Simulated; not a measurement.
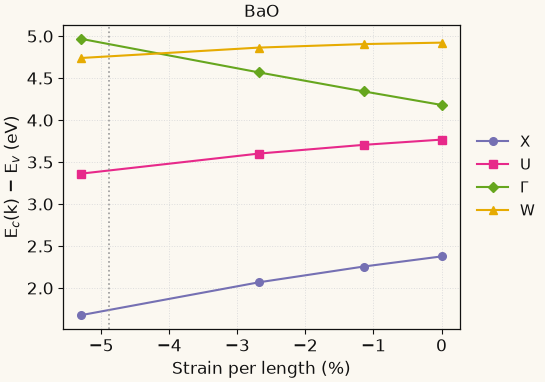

Lowest conduction level at each named k point, counted from the valence-band top at X. The names follow the standardised cell of this lattice; in reduced coordinates of the cell that was run, X is (0.5, 0, 0.5), U is (0.625, 0.25, 0.625) and W is (0.5, 0.25, 0.75). One run is left out (dotted line).

System: rocksalt BaO, space group Fm-3m (No. 225), 2 atoms in the primitive cell, relaxed with r2SCAN; unstrained, cubic a = 5.544 Å. All lengths are scaled by the strain listed; symmetry fixes the atoms. Points keep the names and reduced coordinates of the unstrained primitive cell. Level of theory: r2SCAN, built-in PAW set, no spin polarisation, no spin-orbit coupling, 8×8×8 k mesh, 500 eV cutoff.

```
 strain  X (eV)  U (eV)  Γ (eV)  W (eV)
−5.29 %    1.68    3.36    4.97    4.74
−2.68 %    2.07    3.60    4.57    4.86
−1.14 %    2.26    3.71    4.34    4.91
    0 %    2.38    3.77    4.18    4.92
```

Q: What does the missing run, at −4.88 %, give?

A: Fits through the other points give 1.74 eV at X (a parabola), 3.41 eV at U (a parabola), 4.90 eV at Γ (a straight line) and 4.76 eV at W (a parabola). The run itself gives 1.75, 3.41, 4.91 and 4.76 eV, within 0.01 eV of the estimates.

Q: Which of these conduction levels is lowest, and does that change?

A: The lowest is the one at X, over the whole range, so among these points the gap stays direct.

Q: How fast do the levels move with strain?

A: Straight lines through the points have slopes of +133 at X, +78 at U, −150 at Γ and +35 at W (meV for each 1 % of strain). The points bend away from straight lines by up to 0.03 eV, so these are means over the range.

Spin-orbit coupling is left out, which matters for Ba. The PAW data sets were made with another functional. LDA, GGA and most meta-GGA functionals understate gaps.

Time and hardware: 5 timed runs behind this (r2SCAN single point; inputs of 2 atoms) needed 1.2 to 4.8 s of wall time each (median 1.3 s), on 4 threads of various Arm Neoverse and Intel Xeon processors. Launch command: `dft run input.yaml --threads 4 --pin off --max-ram 5529MiB --backend cpu --events-out ev --progress --plain --runs-dir out`. The hosts were shared with other jobs. The program was a development build.
